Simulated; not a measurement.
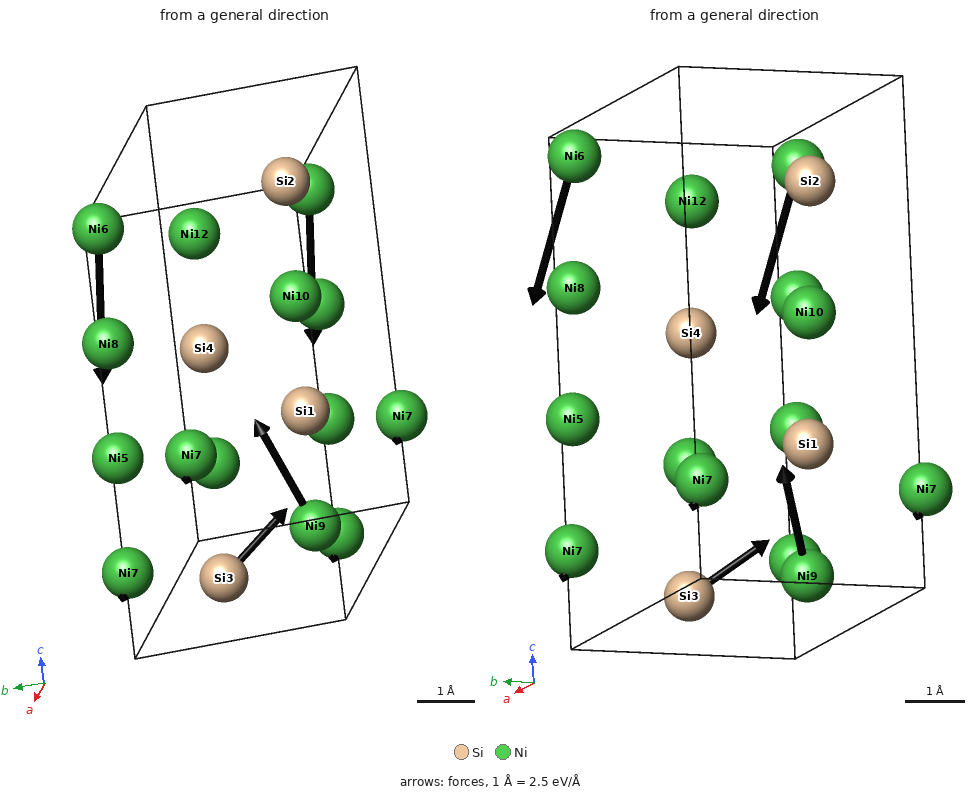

The crystal in a spheres-only representation, seen from two general directions. The simulation cell is drawn as a box. The arrows are the computed forces on the atoms.

System: SiNi2. The numbers come from DFT PBEsol, scalar-relativistic, plane waves, PAW, using 420 eV cutoff, a 14×14×5 mesh of k-points, Gaussian smearing of 0.15 eV, no spin polarisation (a spin-restricted run, not always the ground state).

Is the structure at a minimum of the energy?

No. The atoms still feel forces of up to about 6.1 eV/Å, far above a usual threshold of 0.01 to 0.03 eV/Å.

Name the atom under the greatest force.

Ni6, about 6.1 eV/Å.

The structure comes from a structure as deposited in the Crystallography Open Database. The cell was then strained or its atoms displaced on purpose. A calculation with the program used it as input.

Cost: the PBEsol single point behind this (12 atoms in its input) took 4.5 min (wall time) on 2 threads of Intel Xeon Platinum 8259CL (Skylake/Cascade Lake), with a peak memory of 3.8 GiB. The host was shared, and the program was a development build.
